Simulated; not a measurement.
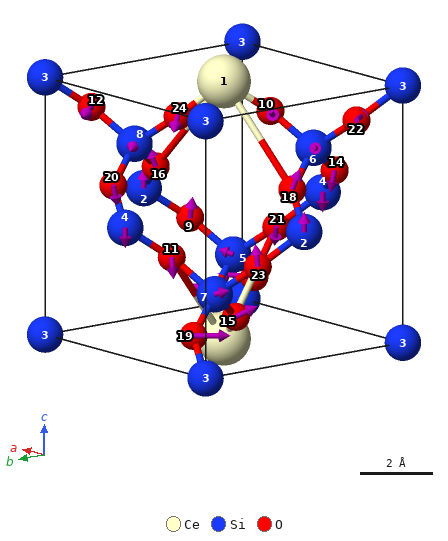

A relaxation of a defect cell of composition CeSi7O16. The starting structure is drawn; purple arrows show the displacements, at their true length.

Style: ball-and-stick. Shown: the cell of the calculation, from a free direction.

Computed with an electronic-structure code, DFT PBE+U, scalar-relativistic, plane waves, PAW.

The input:
```yaml
crystal:
  lattice:
    - [5.0262964608, -5.0262964608, 0.0]
    - [-5.0262964608, -5.0262964608, 0.0]
    - [0.0, 0.0, -7.3717295607]
  atoms:
    - { symbol: Ce, position: [0.5, 0.5, 0.0] }
    - { symbol: Si, position: [0.0, 0.5, 0.5] }
    - { symbol: Si, position: [0.0, 1.0, 1.0] }
    - { symbol: Si, position: [0.5, 1.0, 0.5] }
    - { symbol: Si, position: [0.75, 0.25, 0.25] }
    - { symbol: Si, position: [0.25, 0.25, 0.75] }
    - { symbol: Si, position: [0.25, 0.75, 0.25] }
    - { symbol: Si, position: [0.75, 0.75, 0.75] }
    - { symbol: O, position: [0.9212397464, 0.3287602536, 0.375] }
    - { symbol: O, position: [0.4212397464, 0.3287602536, 0.875] }
    - { symbol: O, position: [0.4212397464, 0.8287602536, 0.375] }
    - { symbol: O, position: [0.9212397464, 0.8287602536, 0.875] }
    - { symbol: O, position: [0.8287602536, 0.0787602536, 0.125] }
    - { symbol: O, position: [0.3287602536, 0.0787602536, 0.625] }
    - { symbol: O, position: [0.3287602536, 0.5787602536, 0.125] }
    - { symbol: O, position: [0.8287602536, 0.5787602536, 0.625] }
    - { symbol: O, position: [0.6712397464, 0.4212397464, 0.125] }
    - { symbol: O, position: [0.1712397464, 0.4212397464, 0.625] }
    - { symbol: O, position: [0.1712397464, 0.9212397464, 0.125] }
    - { symbol: O, position: [0.6712397464, 0.9212397464, 0.625] }
    - { symbol: O, position: [0.5787602536, 0.1712397464, 0.375] }
    - { symbol: O, position: [0.0787602536, 0.1712397464, 0.875] }
    - { symbol: O, position: [0.0787602536, 0.6712397464, 0.375] }
    - { symbol: O, position: [0.5787602536, 0.6712397464, 0.875] }
  host:
    lattice:
      - [-2.5131482304, 2.5131482304, 3.6858647803]
      - [2.5131482304, -2.5131482304, 3.6858647803]
      - [2.5131482304, 2.5131482304, -3.6858647803]
    atoms:
      - { symbol: Si, position: [0.0, 0.0, 0.0] }
      - { symbol: Si, position: [0.75, 0.25, 0.5] }
      - { symbol: O, position: [0.375, 0.2174794929, 0.3424794929] }
      - { symbol: O, position: [0.9674794929, 0.625, 0.8424794929] }
      - { symbol: O, position: [0.7825205071, 0.125, 0.1575205071] }
      - { symbol: O, position: [0.875, 0.0325205071, 0.6575205071] }
basis:
  ecutwfc: 420
  xc_grid: 2
kpoints:
  mp_grid: { grid: [2, 2, 2], shift: [0.5, 0.5, 0.5] }
hamiltonian:
  xc: pbe
  hubbard: { sites: [{ species: Ce, l: f, u_eff: 5.0 }] }
scf:
  occupations: { method: gaussian, width: 0.02 }
output:
  forces: true
  stress: false
  eigenvalues: true
  charged_corrections:
    defect_position: [0.5, 0.5, 0.0]
    epsilon: [[3.8795, 0.0, 0.0], [0.0, 3.8795, 0.0], [0.0, 0.0, 4.0911]]
relax:
  adjacent_minimum: "off"
  f_tol: 0.03
  max_steps: 40
```

Launched with:
```bash
dft run input.yaml --threads 8 --pin off --max-ram 16384MiB --backend cpu --events-out ev --progress --plain --runs-dir out
```

Atoms of which element are displaced furthest, and by how much?

Oxygen: up to 1.05 Å, against 0.58 Å for silicon.

What did the optimiser do to the structure, and how much energy did it gain?

The largest moves, 1.05 Å, are those of O12, O13, O19 and O22. O19 goes roughly along [−1 −1 0]. Largest moves by element: O 1.05 Å, Si 0.58 Å. Ce stays in place. The lattice vectors keep their values. Some distances before and after: Ce1–O10 1.626 → 2.109 Å, Ce1–O11 3.663 → 3.356 Å, Ce1–Si5 3.116 → 3.288 Å, Si5–O21 1.626 → 1.657 Å. Bond angles that change, for instance: Ce1–O10–Si6 146.8° → 123.3°, Si3–O13–Si5 146.8° → 153.3°, O12–Si3–O22 111.0° → 106.1°. Over 11 geometry steps the energy falls by 19.448 eV per cell of the calculation. The largest force component goes from 21 to 0.013 eV/Å. The run took 14 s on 8 threads of Arm Neoverse V2, with other jobs on the host, peak memory 0.58 GiB.

Limits of the set-up: the periodic images lie only 7.1 Å apart, so the values are limited by the cell's size.
